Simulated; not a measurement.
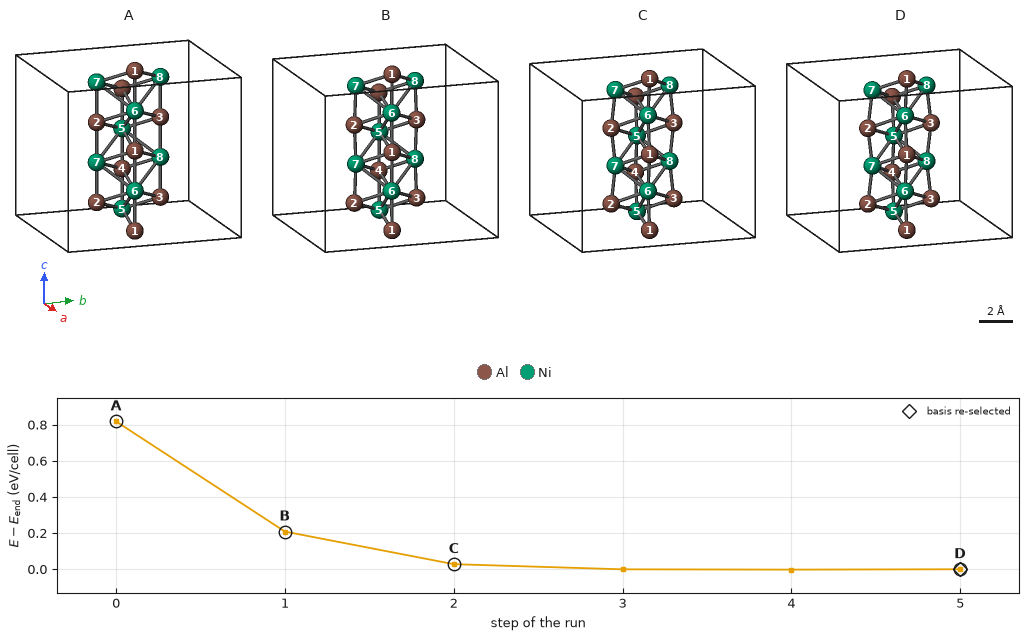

Frames of a relaxation of a wire of composition AlNi, marked on the history of the run. Style: ball-and-stick. Shown: the 2 repeat of the cell, with the vacuum cut short, slightly off an axis.

Case: wire along [1 1 1], 8 atoms a period.

Method: DFT PBE, scalar-relativistic, plane waves, PAW.

The input:
```yaml
crystal:
  lattice:
    - [11.4, 0.0, 0.0]
    - [0.0, 13.4, 0.0]
    - [0.0, 0.0, 5.0109676715]
  atoms:
    - { symbol: Al, position: [0.603604948, 0.5, 0.0] }
    - { symbol: Al, position: [0.5, 0.3473344041, 0.3333333333] }
    - { symbol: Al, position: [0.5, 0.6526655959, 0.3333333333] }
    - { symbol: Al, position: [0.396395052, 0.5, 0.6666666667] }
    - { symbol: Ni, position: [0.396395052, 0.5, 0.1666666667] }
    - { symbol: Ni, position: [0.603604948, 0.5, 0.5] }
    - { symbol: Ni, position: [0.5, 0.3473344041, 0.8333333333] }
    - { symbol: Ni, position: [0.5, 0.6526655959, 0.8333333333] }
basis:
  ecutwfc: 420
kpoints:
  mp_grid: { grid: [1, 1, 11] }
hamiltonian:
  xc: pbe
scf:
  occupations: { method: gaussian, width: 0.05 }
output:
  forces: true
  stress: true
  eigenvalues: true
  populations: true
  write_density: true
  write_potential: true
  elf: true
  volumetric_format: npy
relax:
  adjacent_minimum: "off"
  f_tol: 0.02
  max_steps: 45
  cell: { fix: [a, b, alpha, beta, gamma], stress_tol: 0.03 }
```

Launched with:
```bash
dft run input.yaml --threads 4 --pin off --max-ram 9216MiB --backend cpu --events-out ev --progress --plain --runs-dir out
```

Describe the path.

Answer. After 4 accepted moves (5 points after the start) the energy has fallen by 0.818 eV per cell of the calculation. The largest force component goes from 1.3 to 0.008 eV/Å. The SCF was repeated once at an unchanged geometry on a basis and grid sized afresh for the cell, which shifted the energy by 2.0 meV per cell of the calculation at most. The largest moves relative to the structure's centre, 0.31 Å, are those of Ni7 and Ni8. By element the largest moves are Ni 0.31 Å, Al 0.21 Å. Along the periodic axis the drawn cell goes c 10.022 → 9.459 Å (−5.6 %). Near-neighbour distances that change, for instance: Ni5–Ni7 2.893 → 2.513 Å, Ni5–Ni6 2.893 → 2.691 Å, Al1–Ni6 2.505 → 2.379 Å, Al1–Ni6 (another image) 2.505 → 2.400 Å. Among the angles between lasting bonds that change: Ni6–Al1–Ni6 180.0° → 163.7°, Al1–Ni7–Al4 70.5° → 86.1°, Ni7–Al1–Ni8 109.5° → 93.9°. The run took 21 s on 4 threads of Intel(R) Xeon(R) 6975P-C (Granite Rapids), on a shared host, peak memory 1.3 GiB. Energy changes below include the shifts from bases selected anew. From step 0 to 1: Ni atoms move most (0.15 Å), energy −0.610 eV per cell of the calculation. From step 1 to 2: Ni atoms move most (0.16 Å), energy −0.181 eV per cell of the calculation. From step 2 to 5: Al atoms move most (0.06 Å), energy −28.2 meV per cell of the calculation.

```tsv
step	E − E(0), meV/atom	largest force component, eV/Å	note
0	0.00	1.2933	
1	-76.21	0.6233	
2	-98.78	0.3698	
3	-102.35	0.0391	
4	-102.55	0.0081	
5	-102.30	0.0080	same geometry, new basis
```

Limits of the set-up: the k-point mesh may be coarse for a cell with partly filled bands.
